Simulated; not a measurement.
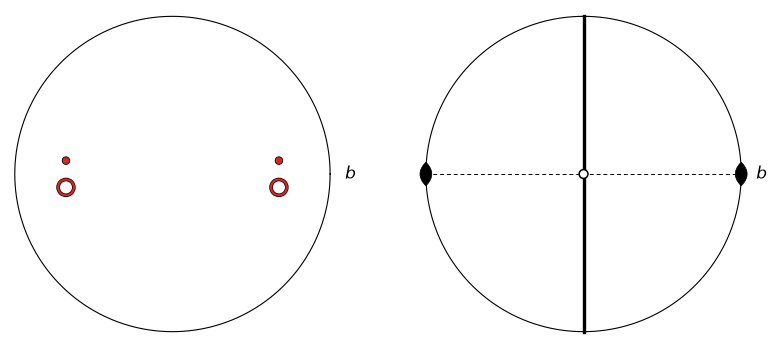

Stereographic projection: filled dots lie in the upper hemisphere, open rings in the lower; heavy lines are mirror planes (a heavy rim: a mirror in the plane of the page); lens, triangle, square and hexagon are 2-, 3-, 4- and 6-fold axes, a lens in an open square is −4, a triangle in an open hexagon −6; thin dashed diameters join the ends of axes that lie in the page; a small open circle marks inversion. The c axis points at the viewer. Left: one general form; right: the symmetry elements. Computed from the symmetry operations of a computed or model structure of composition NbSb2.

Question: Name the crystal class.

Answer: 2/m (C2h), order 4, monoclinic system: one twofold axis, one mirror plane, an inversion centre.

Question: Can such a crystal be piezoelectric, pyroelectric or chiral?

Answer: It is centrosymmetric, so neither piezoelectric nor pyroelectric; it is not chiral.

Cost: the PBE relaxation behind this (6 atoms in its input) took 66 s of wall time on 2 threads of AMD EPYC 7R13 (Zen 3), with a peak memory of 0.86 GiB. The host was shared, so the time is rough. The program was a development build.
